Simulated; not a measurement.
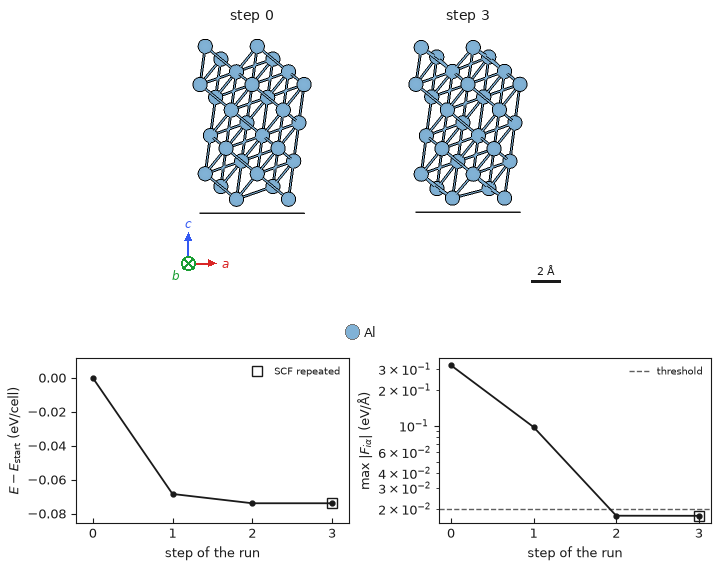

First and last geometry of a relaxation of a slab of composition Al (cut from the Fm-3m phase), with the history of the run. The picture is a ball-and-stick view of the 2 × 1 repeat of the cell, outlined in the plane, without the vacuum, seen along the b axis.

Case: (2 1 0) slab, atoms relaxed. The slab is the (2 1 0) face of Al.

Computed with an electronic-structure code, DFT PBEsol, scalar-relativistic, plane waves, PAW. Settings: plane-wave cutoff 420 eV; k-point mesh 10 × 8 × 1; occupations gaussian; smearing width 0.1 eV; no spin polarisation; dipole correction; atoms relaxed in a fixed cell; force threshold 0.02 eV/Å; at most 60 steps.

Q: What do the curves and the structures tell?

A: It converged. The energy falls by 73.9 meV per cell of the calculation in 2 accepted moves (3 points after the start). Largest force component: 0.32 eV/Å at the start, 0.017 eV/Å at the end. 1 step only repeated the SCF at the same geometry. The largest moves relative to the structure's centre, 0.15 Å, are those of Al atoms. The lattice vectors keep their values. Among the contacts that change: Al–Al 2.839 → 2.937 Å, Al–Al 2.839 → 2.749 Å, Al–Al 2.839 → 2.772 Å, Al–Al 2.839 → 2.900 Å. Bond angles that change, for instance: Al–Al–Al 120.0° → 126.0°, Al–Al–Al 90.0° → 95.3°, Al–Al–Al 120.0° → 125.0°.

The PBEsol relaxation behind this (13 atoms in its input) took 2 min on one thread of AMD EPYC 9R45 (Zen 5), with a peak memory of 0.92 GiB. Command: `dft run input.yaml --threads 1 --pin off --max-ram 2560MiB --backend cpu --events-out ev --progress --plain --runs-dir out`. The host was shared, and the program was a development build.
